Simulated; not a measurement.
## Electronic structure of W$_{8}$O$_{24}$F (cell with a defect) in real space

Input

```
crystal:
  lattice:
    - [0.0, 0.0, 8.0273845546]
    - [5.3430749888, 5.3430749888, 4.0136922773]
    - [-5.3430749888, 5.3430749888, 4.0136922773]
  atoms:
    - { symbol: W, position: [0.965725023, 0.75, 0.25] }
    - { symbol: W, position: [0.465725023, 0.75, 0.25] }
    - { symbol: W, position: [0.965725023, 0.25, 0.75] }
    - { symbol: W, position: [0.465725023, 0.25, 0.75] }
    - { symbol: W, position: [0.784274977, 0.25, 0.25] }
    - { symbol: W, position: [0.284274977, 0.25, 0.25] }
    - { symbol: W, position: [0.784274977, 0.75, 0.75] }
    - { symbol: W, position: [0.284274977, 0.75, 0.75] }
    - { symbol: O, position: [0.2571455841, 0.2389630036, 0.7554160632], spin: 0.077 }
    - { symbol: O, position: [0.747494104, 0.25, 0.75] }
    - { symbol: O, position: [0.2449300177, 0.7556392371, 0.2461887627], spin: 0.077 }
    - { symbol: O, position: [0.747494104, 0.75, 0.25] }
    - { symbol: O, position: [0.002505896, 0.75, 0.75] }
    - { symbol: O, position: [0.5006919848, 0.7579310553, 0.7624641152], spin: 0.077 }
    - { symbol: O, position: [0.0058004921, 0.2453163085, 0.2537042934], spin: 0.077 }
    - { symbol: O, position: [0.502505896, 0.25, 0.25] }
    - { symbol: O, position: [0.886568961, 0.2457143663, -0.00353158], spin: 0.077 }
    - { symbol: O, position: [0.3705480332, 0.2485625484, 0.0030159435], spin: 0.077 }
    - { symbol: O, position: [0.875, 0.75, 0.5] }
    - { symbol: O, position: [0.375, 0.75, 0.5] }
    - { symbol: O, position: [0.625, 0.5, 0.25] }
    - { symbol: O, position: [0.125, 0.5, 0.25] }
    - { symbol: O, position: [0.6323504293, 0.0017341786, 0.7384965674], spin: 0.077 }
    - { symbol: O, position: [0.1219006671, 0.0167249091, 0.7600189472], spin: 0.077 }
    - { symbol: O, position: [0.6500414562, 0.736728727, -0.0139164085], spin: 0.077 }
    - { symbol: O, position: [0.1236777537, 0.7471904612, 0.0107539665], spin: 0.077 }
    - { symbol: O, position: [0.625, 0.25, 0.5] }
    - { symbol: O, position: [0.125, 0.25, 0.5] }
    - { symbol: O, position: [0.875, 0.5, 0.75] }
    - { symbol: O, position: [0.375, 0.5, 0.75] }
    - { symbol: O, position: [0.8685762342, 0.0102813598, 0.2472955157], spin: 0.077 }
    - { symbol: O, position: [0.378369181, 0.0072761062, 0.2480998175], spin: 0.077 }
    - { symbol: F, position: [0.2299141265, 0.0017344717, 0.0306090402], spin: 0.077 }
  host:
    lattice:
      - [5.3430749888, 0.0, 0.0]
      - [0.0, 5.3430749888, 0.0]
      - [0.0, 0.0, 4.0136922773]
    atoms:
      - { symbol: W, position: [0.5, 0.0, 0.931450046] }
      - { symbol: W, position: [0.0, 0.5, 0.068549954] }
      - { symbol: O, position: [0.5, 0.0, 0.494988208] }
      - { symbol: O, position: [0.0, 0.5, 0.505011792] }
      - { symbol: O, position: [0.25, 0.25, 0.0] }
      - { symbol: O, position: [0.25, 0.75, 0.0] }
      - { symbol: O, position: [0.75, 0.75, 0.0] }
      - { symbol: O, position: [0.75, 0.25, 0.0] }
basis:
  ecutwfc: 420
  xc_grid: 2
kpoints:
  mp_grid: { grid: [2, 2, 2], shift: [0.0, 0.0, 0.0] }
hamiltonian:
  xc: pbe
scf:
  occupations: { method: gaussian, width: 0.01 }
output:
  forces: true
  stress: false
  eigenvalues: true
  populations: true
  charged_corrections: { defect_position: [0.25, 0.0, 0.0] }
  write_density: true
  write_potential: true
  elf: true
  volumetric_format: npy
magnetization:
  spin_polarized: true
relax:
  adjacent_minimum: "off"
  f_tol: 0.025
  max_steps: 45
```

Command:

```sh
dft run input.yaml --threads 4 --pin off --max-ram 10240MiB --backend cpu --events-out ev --progress --plain --runs-dir out
```

The fields are those of the run's last geometry, not of the input's.

Spin-polarised.

Level of theory: DFT PBE, scalar-relativistic, plane waves, PAW.

In a PAW calculation such maps are meaningful between the atoms, not at the nuclei.

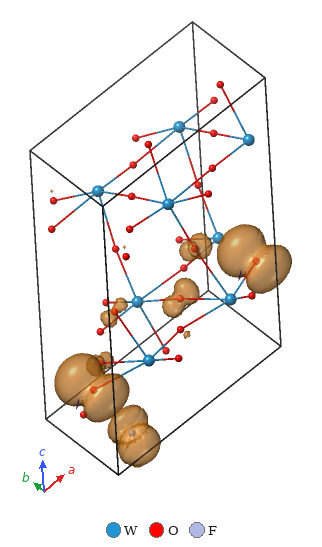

Figure 1. Isosurfaces of the spin density (up minus down) at +0.015 (orange) and −0.015 e/Å³ (purple), seen slightly off an axis. Sticks mark near contacts.

Question: Describe the spin distribution.

Answer: The largest spin moments sit on O: +0.6 μB in one cell of 33 atoms, with smaller moments on other sites: F (up to +0.29 μB): with much of the spin spread outside that site. The cell of the calculation (33 atoms) carries 1.0 μB of net spin moment.

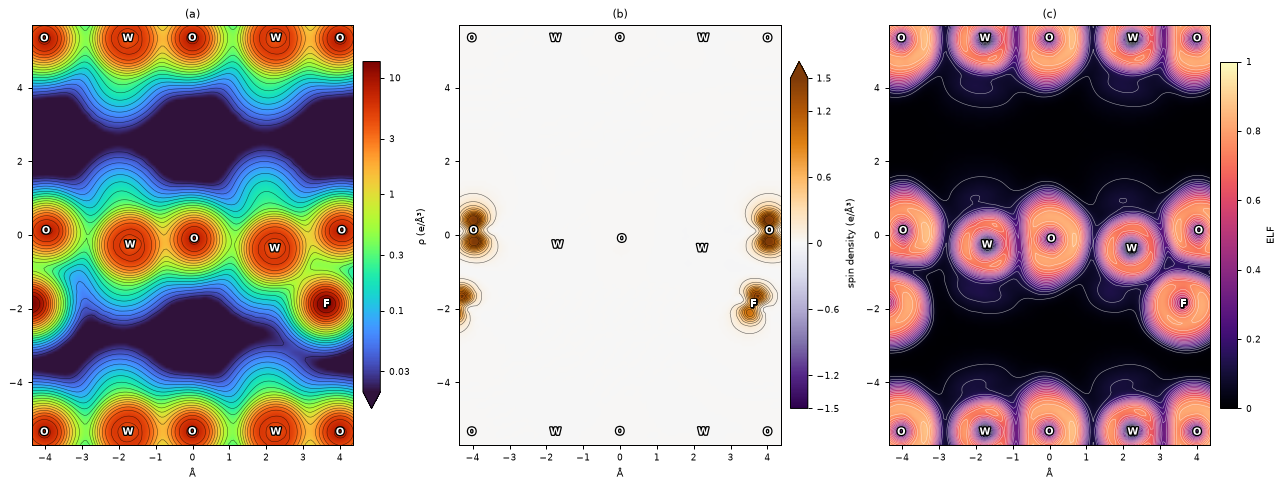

Figure 2. (a) valence charge density (pseudo); (b) magnetisation density (up minus down); (c) ELF on the (011̄) plane of the calculation cell.

Question: Read the bonding off the picture.

Answer: Atoms in the plane: W, O and F. W–O (1.75 Å): ρ at the midpoint is about 1.7 e/Å³; the ELF peaks at about 0.75 in the valence shell of O, 0.5 Å from its nucleus, and drops to about 0.30 between the two atoms. W–F (2.06 Å): ρ is about 0.71 e/Å³ halfway; the ELF peaks at about 0.80 in the valence shell of F, 0.6 Å from its nucleus, and drops to about 0.20 between the two atoms; no localised pair shows between them. W–O (1.89 Å): ρ is about 1.2 e/Å³ halfway; the ELF peaks at about 0.80 in the valence shell of O, 0.6 Å from its nucleus, and drops to about 0.30 between the two atoms. The density dies away to nearly zero in the voids. The features right at W lie inside the PAW spheres, where the map follows smoothed inner orbitals and isn't to be read closely.

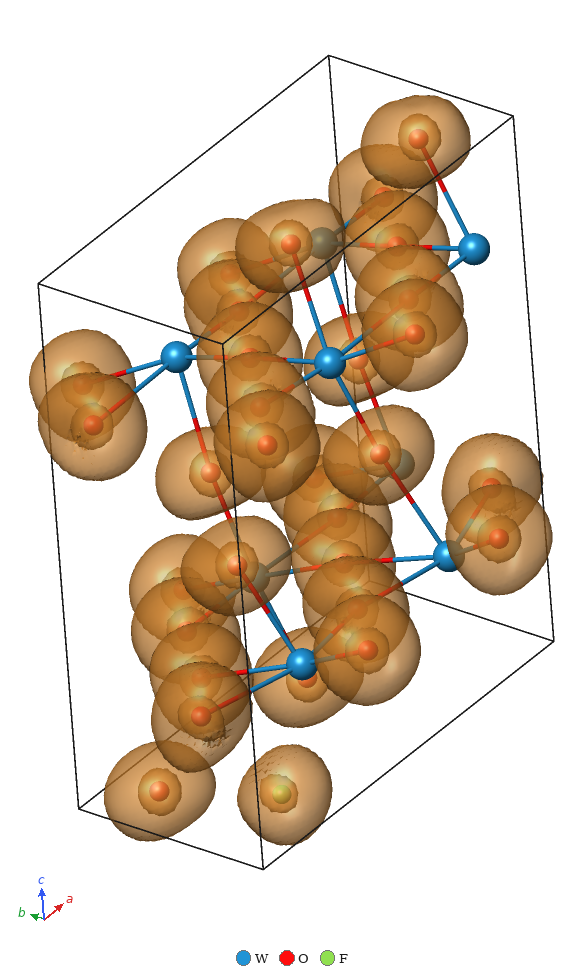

Figure 3. Isosurface of the ELF at 0.7 (orange), seen slightly off an axis. Only the valence region is drawn (cores and ρ < 0.01 e/Å³ removed). Sticks mark near contacts.

Question: What do the ELF domains correspond to?

Answer: The ELF exceeds this value in one region wrapped around F (its valence shell) and 24 regions wrapped around O (the valence shell of each), counted in one cell of 33 atoms. Regions shared between cells count once.

Question: Metal or insulator at this level of theory?

Answer: It is gapped, with a Kohn–Sham gap of 0.29 eV at the computed k-points (the band edges may lie off the mesh, which would make the gap smaller).

Time and hardware: a run of the PBE relaxation behind this (33 atoms in its input) took 11 min on 4 threads of Intel Xeon Platinum 8488C (Sapphire Rapids), with a peak memory of 2.3 GiB. The machine was shared with other jobs. The program was a development build.
